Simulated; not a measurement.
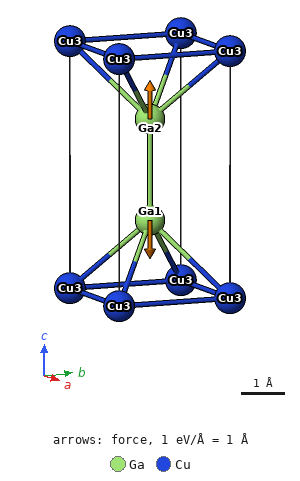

Starting geometry of solid Ga₂Cu (built on the database_123 type) (coarse preliminary run) with the computed forces as orange arrows. Style: ball-and-stick. Shown: the cell of the calculation, slightly off an axis.

Case: structure reported for this formula (P4/mmm, No. 123).

The calculation used an electronic-structure code, DFT PBE, scalar-relativistic, plane waves, PAW.

Input file:
```yaml
crystal:
  lattice:
    - [2.83, 0.0, 0.0]
    - [0.0, 2.83, 0.0]
    - [0.0, 0.0, 5.839]
  atoms:
    - { symbol: Ga, position: [0.5, 0.5, 0.295] }
    - { symbol: Ga, position: [0.5, 0.5, 0.705] }
    - { symbol: Cu, position: [0.0, 0.0, 0.0] }
basis:
  ecutwfc: 420
kpoints:
  mp_grid: { grid: [6, 6, 4] }
hamiltonian:
  xc: pbe
scf:
  occupations: { method: gaussian, width: 0.1 }
  lower_state_search: "off"
output:
  forces: true
  stress: true
  eigenvalues: true
relax:
  adjacent_minimum: "off"
  f_tol: 0.04
  max_steps: 70
  cell: { stress_tol: 0.4 }
```

Run as
```bash
dft run input.yaml --threads 1 --pin off --max-ram 2560MiB --backend cpu --events-out ev --progress --plain --runs-dir out
```

**Is this structure relaxed? If not, where do the atoms go?**

It isn't relaxed: the largest force vector, on Ga atoms, is 0.93 eV/Å. The atoms end up moving mostly along the starting forces (cosine between the two patterns 1.00). After 5 accepted moves (7 points after the start) the energy has fallen by 26.8 meV per atom. The largest force component goes from 0.93 to 0.026 eV/Å. The pressure goes from 0.91 to 0.16 GPa. The line search rejected the trial step at point 5 of the run, counted from 0. The SCF was repeated once at an unchanged geometry on a basis and grid sized afresh for the cell, which shifted the energy by 0.3 meV per atom at most. The largest moves relative to the cell, 0.11 Å, are those of Ga1 and Ga2. Ga2 goes along +c. Cu stays in place. The volume changes by +3.4 %, with a = b 2.830 → 2.933 Å (+3.6 %), c 5.839 → 5.620 Å (−3.7 %). Among the contacts that change: Ga1–Ga2 2.394 → 2.520 Å, Cu3–Cu3 2.830 → 2.933 Å, Ga1–Cu3 2.640 → 2.589 Å. Among the angles between lasting bonds that change: Cu3–Ga1–Cu3 98.6° → 106.4°, Cu3–Ga1–Cu3 64.8° → 69.0°, Ga2–Ga1–Cu3 130.7° → 126.8°. The space group stays P4/mmm (No. 123). The run took 18 s on 1 thread of Arm Neoverse V2 (shared host), peak memory 0.34 GiB.

Limits of the set-up: the k-point mesh may be coarse for a cell with partly filled bands.
